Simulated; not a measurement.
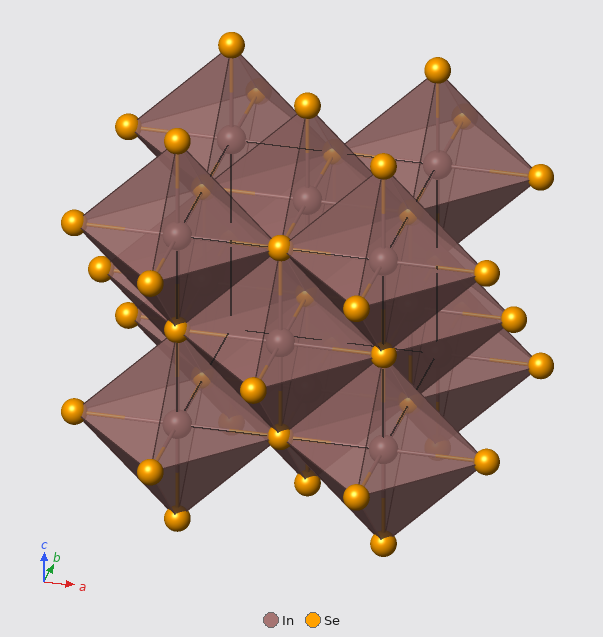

Polyhedral drawing of the structure, looking from a general direction. The lines enclose the conventional unit cell; boundary atoms appear with their images. Some neighbours outside the box are added. Cell: a = 5.503 Å, b = 5.503 Å, c = 5.503 Å, α = 90.00°, β = 90.00°, γ = 90.00°.

Give a description of the structure.

It has the composition InSe. Space group Fm-3m (No. 225), lattice face-centred cubic. It belongs to the family called rock salt (NaCl type). Content of the cell: 4 In, 4 Se (Z = 4). The polyhedra are InSe6 octahedra; they share corners and edges. Each In atom has six Se in an octahedral arrangement at about 2.8 Å around it. Se bonds to six In in an octahedral arrangement at about 2.8 Å. The bonds build a three-dimensional framework.

Starting structure: a structure as deposited in the Crystallography Open Database, with elements exchanged, so it need not be a known form of the compound. The cell was then strained or its atoms displaced on purpose. It went into a calculation with the program.

At this level of theory the cell isn't at rest (compressed, at 19 GPa), so its distances can differ from those at equilibrium, the more so the softer the solid.

Time and hardware: the PBE single point behind this (2 atoms in its input) needed 6.2 s of wall time on one thread (processor not recorded). The program was a development build.
